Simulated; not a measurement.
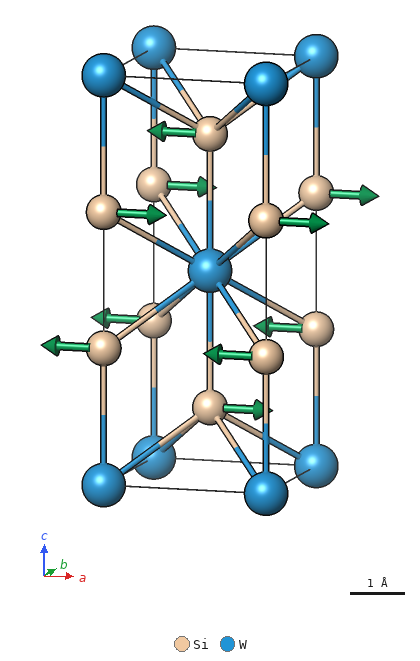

Normal modes of a crystal of Si2W relaxed at 11 GPa, space group I4/mmm (No. 139), at the zone centre. The optical levels lie at 278 (×2), 324, 358 (×2), 460 cm⁻¹. One mode is drawn. The green arrows give the relative displacements of the atoms. The picture is a ball-and-stick view of the conventional cell (2 times the calculation's cell), seen slightly off an axis. Lengths and directions refer to the drawn axes.

All numbers below come from DFT PBE, scalar-relativistic, plane waves, PAW. (plane-wave cutoff 420 eV; k-point mesh 18 × 18 × 18; occupations fermi dirac; smearing width 0.15 eV; target pressure 11 GPa; no spin polarisation)

The frequencies depend somewhat on the k-mesh and the smearing.

> Which of these frequencies is the drawn mode's?

The level at 358 cm⁻¹. This is the E_g mode (doubly degenerate; one member of the set is drawn), optical level 3 of 4, counted from below, Raman-active by symmetry. The W atoms stay at rest; atoms of one kind move against one another, with no net shift of their sublattice.

Timing: the PBE phonon run behind this needed 4.4 min (wall time) on one thread of Intel Xeon Platinum 8259CL (Skylake/Cascade Lake), with a peak memory of 1.8 GiB. Launch command: `dft run input.yaml --threads 1 --pin off --max-ram 3072MiB --backend cpu --events-out ev --progress --plain --runs-dir out`. The host was shared, and the program was a development build.
